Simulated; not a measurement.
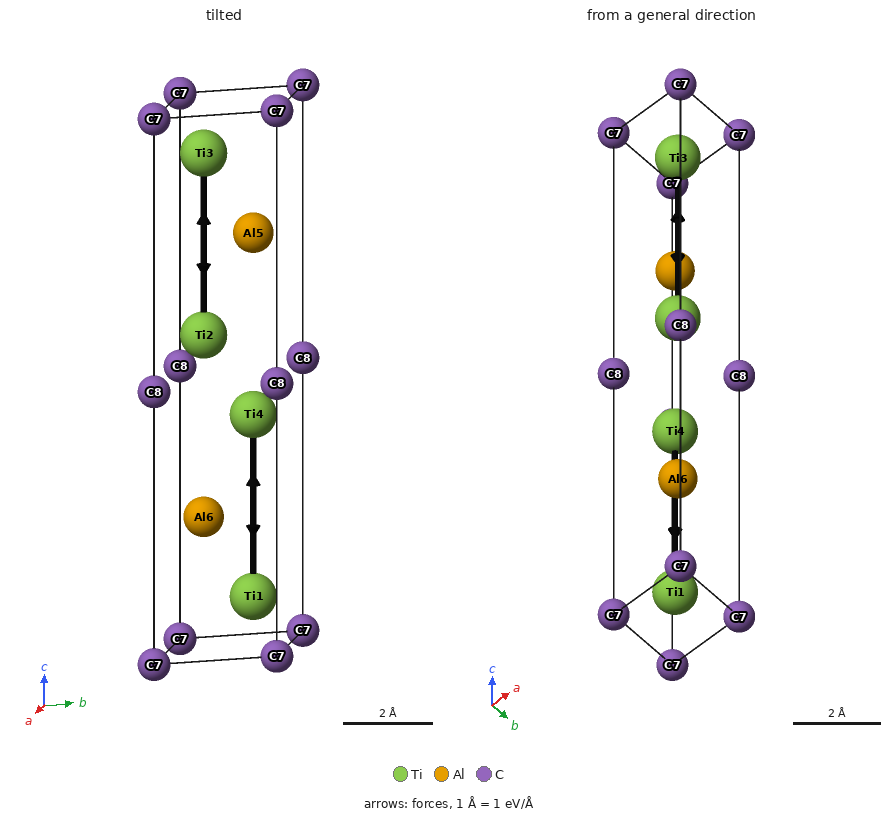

Crystal structure, spheres-only style, seen slightly off an axis and from a general direction. The simulation cell is outlined; an atom on or near a face, edge or corner is repeated at each equivalent position. The arrows are the computed forces on the atoms.

System: Ti$_{2}$AlC. The numbers come from DFT PBEsol, scalar-relativistic, plane waves, PAW, using a cutoff energy of 420 eV, an 18×18×4 grid in reciprocal space, Gaussian smearing of 0.15 eV, no spin polarisation.

Question: Is the structure at a minimum of the energy?

Answer: No. The atoms still feel forces of up to about 2.3 eV/Å, far above a usual threshold of 0.01 to 0.03 eV/Å.

Question: Identify the atom with the maximum force.

Answer: All Ti atoms, about 2.3 eV/Å.

The structure was taken from a structure listed in the Materials Project. The cell was then strained or its atoms displaced on purpose. It was run through an electronic-structure code as a DFT input.

Cost: the PBEsol single point behind this (8 atoms in its input) took 4.4 s of wall time on 2 threads of AMD EPYC 9R45 (Zen 5), with a peak memory of 0.64 GiB. The host was shared, so the time is rough. The program was a development build.
